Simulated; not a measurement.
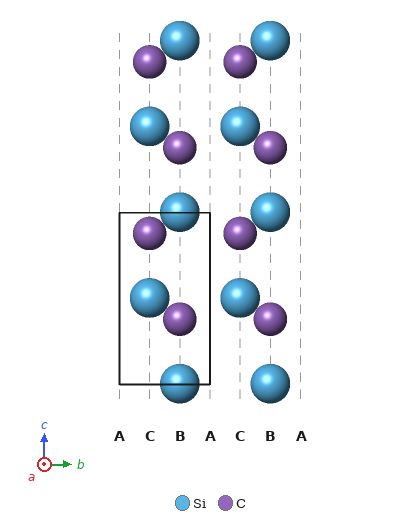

Projection along an edge of the hexagonal mesh, stacking direction c upwards. The dashed lines mark the three columns A (0, 0), B (1/3, 2/3) and C (2/3, 1/3). The sequence starts with the first layer at or above the cell's origin.

The compound is SiC (space group P6_3mc, No. 186), taken as coordinates from a relaxation with DFT PBEsol, scalar-relativistic, plane waves, PAW.

Q: List the layers of one repeat.

A: Si(B) – C(B) – Si(C) – C(C) (four layers in 5.05 Å).

Timing: a run of the PBEsol cell relaxation behind this took 16 s (wall time) on one thread of AMD EPYC 7R43 (Zen 3). Shared host; development build.
